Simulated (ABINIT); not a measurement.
**Run report: WS2, geometry relaxation (part 4 of 4)**

Continued. System: WS2 (3 atoms in the cell). Method: Kohn-Sham DFT of a periodic cell, LDA, JTH PAW LDA v2.0, no spin polarisation (ABINIT 10.8.3); cutoff 544.23 eV, 10×10×2 k-mesh, fermi-dirac of 0.05 eV. The structure derives from a Materials Project entry.

Geometry of the input (Å; fractional positions):
```
3.1835  0.0000  0.0000
-1.5918  2.7570  0.0000
0.0000  0.0000  16.9506
W  0.0000  0.0000  0.0000
S  0.3333  0.6667  0.0920
S  0.3333  0.6667  0.9080
```

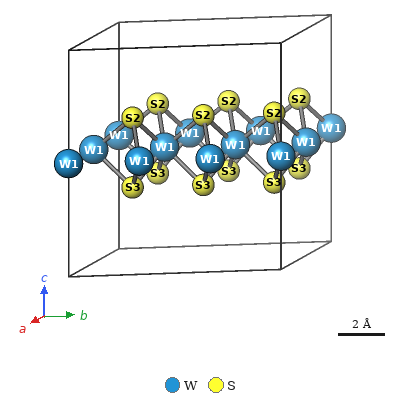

The geometry at step 3 of the log (ball-and-stick view of the 2 × 3 repeat of the cell, with the vacuum cut short, seen slightly off an axis; atoms are numbered from 1 in the order of the input).

**Trajectory as extended XYZ (Å, eV, eV/Å), 6 frames, from step=0 to step=5**
```
3
Lattice="3.1835 0.0000 0.0000 -1.5918 2.7570 0.0000 0.0000 0.0000 16.9506" Properties=species:S:1:pos:R:3:forces:R:3 step=0 energy=-2453.60626
W     0.0000    0.0000    0.0000    0.0000   0.0000   0.0000
S     0.0000    1.8380    1.5595    0.0000   0.0000  -0.4064
S     0.0000    1.8380   15.3911    0.0000   0.0000   0.4064
3
Lattice="3.1758 0.0000 0.0000 -1.5879 2.7503 0.0000 0.0000 0.0000 16.9271" Properties=species:S:1:pos:R:3:forces:R:3 step=1 energy=-2453.62010
W     0.0000    0.0000    0.0000    0.0000   0.0000   0.0000
S     0.0000    1.8335    1.5531    0.0000   0.0000  -0.2276
S     0.0000    1.8335   15.3739    0.0000   0.0000   0.2276
3
Lattice="3.1456 0.0000 0.0000 -1.5728 2.7242 0.0000 0.0000 0.0000 16.8403" Properties=species:S:1:pos:R:3:forces:R:3 step=2 energy=-2453.64164
W     0.0000    0.0000    0.0000    0.0000   0.0000   0.0000
S     0.0000    1.8161    1.5448    0.0000   0.0000   0.1710
S     0.0000    1.8161   15.2954    0.0000   0.0000  -0.1710
3
Lattice="3.1328 0.0000 0.0000 -1.5664 2.7131 0.0000 0.0000 0.0000 16.8062" Properties=species:S:1:pos:R:3:forces:R:3 step=3 energy=-2453.64588
W     0.0000    0.0000    0.0000    0.0000   0.0000   0.0000
S     0.0000    1.8087    1.5530    0.0000   0.0000   0.1025
S     0.0000    1.8087   15.2532    0.0000   0.0000  -0.1025
3
Lattice="3.1273 0.0000 0.0000 -1.5636 2.7083 0.0000 0.0000 0.0000 16.7926" Properties=species:S:1:pos:R:3:forces:R:3 step=4 energy=-2453.64672
W     0.0000    0.0000    0.0000    0.0000   0.0000   0.0000
S     0.0000    1.8055    1.5606    0.0000   0.0000  -0.0141
S     0.0000    1.8055   15.2320    0.0000   0.0000   0.0141
3
Lattice="3.1269 0.0000 0.0000 -1.5634 2.7079 0.0000 0.0000 0.0000 16.7912" Properties=species:S:1:pos:R:3:forces:R:3 step=5 energy=-2453.64674
W     0.0000    0.0000    0.0000    0.0000   0.0000   0.0000
S     0.0000    1.8053    1.5601    0.0000   0.0000  -0.0007
S     0.0000    1.8053   15.2311    0.0000   0.0000   0.0007
```

**Summary**

| quantity | value |
| --- | --- |
| outcome | converged |
| space group (tolerance 0.01 Å) | P-6m2 (187) |
| electrons treated | 26 |
| free energy | −2453.6467 eV |
| Fermi energy | −0.253 eV |
| gap on the k-point mesh | 2.27 eV |
| pressure | 0.01 GPa |
| final volume | 142.18 Å³ |
| largest force (length of the vector) at the end | 0.001 eV/Å |
| final cell | a = 3.127 Å, b = 3.127 Å, c = 16.791 Å, α = 90.00°, β = 90.00°, γ = 120.00° |
| hardware | 1 thread of Arm Neoverse V2, 24 GiB of memory available, shared host |
| wall time | 17 min |
| peak memory | 0.23 GiB |

Spin–orbit coupling is left out, which matters for W.
